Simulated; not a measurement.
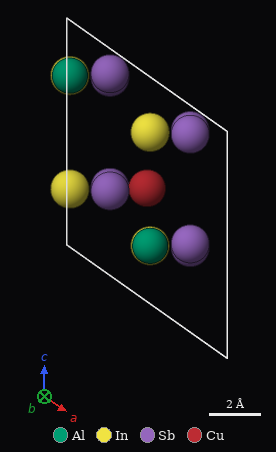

This is the input geometry for a relaxation of a defect cell of composition Al₄In₄CuSb₈. A spheres-only model of the cell of the calculation (origin shifted), seen along the b axis.

Case: Cu interstitial, charge +0, atoms relaxed.

Theory: DFT PBEsol, scalar-relativistic, plane waves, PAW.

Input
```yaml
crystal:
  lattice:
    - [-4.4775490539, -4.4775490539, -6.3307047644]
    - [4.4775490539, -4.4775490539, 6.3307047644]
    - [-4.4775490539, 4.4775490539, 6.3307047644]
  atoms:
    - { symbol: Al, position: [0.5, 1.0, 0.5] }
    - { symbol: Al, position: [0.5, 0.5, 1.0] }
    - { symbol: Al, position: [1.0, 1.0, 1.0] }
    - { symbol: Al, position: [1.0, 0.5, 0.5] }
    - { symbol: In, position: [0.0, 1.0, 0.5] }
    - { symbol: In, position: [0.0, 0.5, 1.0] }
    - { symbol: In, position: [0.5, 1.0, 1.0] }
    - { symbol: In, position: [0.5, 0.5, 0.5] }
    - { symbol: Sb, position: [0.25, 0.8667466709, 0.6167466709] }
    - { symbol: Sb, position: [0.25, 0.3667466709, 0.1167466709] }
    - { symbol: Sb, position: [0.75, 0.8667466709, 0.1167466709] }
    - { symbol: Sb, position: [0.75, 0.3667466709, 0.6167466709] }
    - { symbol: Sb, position: [0.25, 0.3832533291, 0.6332533291] }
    - { symbol: Sb, position: [0.25, 0.8832533291, 0.1332533291] }
    - { symbol: Sb, position: [0.75, 0.3832533291, 0.1332533291] }
    - { symbol: Sb, position: [0.75, 0.8832533291, 0.6332533291] }
    - { symbol: Cu, position: [-0.0188673238, 0.2377592325, 0.2441957889], spin: 1.0 }
basis:
  ecutwfc: 420
  xc_grid: 2
kpoints:
  mp_grid: { grid: [3, 3, 3], shift: [0.0, 0.0, 0.0] }
hamiltonian:
  xc: pbesol
scf:
  occupations: { method: gaussian, width: 0.02 }
output:
  forces: true
  stress: false
  eigenvalues: true
  populations: true
  write_density: true
  write_potential: true
  elf: true
  volumetric_format: npy
magnetization:
  spin_polarized: true
relax:
  adjacent_minimum: "off"
  f_tol: 0.02
  max_steps: 60
```

Run as
```bash
dft run input.yaml --threads 4 --pin off --max-ram 8192MiB --backend cpu --events-out ev --progress --plain --runs-dir out
```

Q: Where does the relaxation end?

A: The atom that moves furthest is Cu17 (0.55 Å along [−3 −1 3]). By element the largest moves are Cu 0.55 Å, Al 0.26 Å, Sb 0.26 Å, In 0.13 Å. The cell stays as it was. Some distances before and after: Al4–Cu17 3.163 → 2.629 Å, Sb10–Cu17 2.898 → 3.186 Å, In5–Cu17 3.128 → 2.914 Å, In7–Cu17 3.047 → 2.905 Å. Among the angles between lasting bonds that change: In7–Cu17–Sb13 127.3° → 151.1°, In5–Cu17–Sb15 127.6° → 151.1°, Al2–Sb11–Cu17 174.8° → 157.0°. The energy falls by 69.2 meV per cell of the calculation in 9 accepted moves (10 points after the start). The largest force component goes from 0.18 to 0.012 eV/Å. 1 step only repeated the SCF at the same geometry. The forces were under the threshold at step 3 (counted from 0), but the run went on from there. The program noted that the starting moments weren't kept.

The end point in the same view:

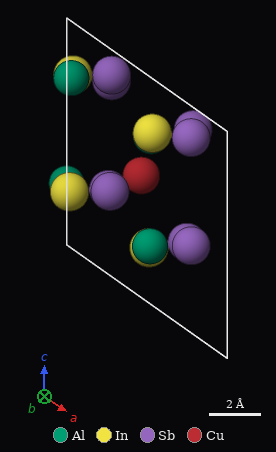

Timing: a run of the PBEsol relaxation behind this (17 atoms in its input) needed 14 min of wall time on 4 threads of Arm Neoverse V2, with a peak memory of 2.4 GiB. The host was shared, and the program was a development build.
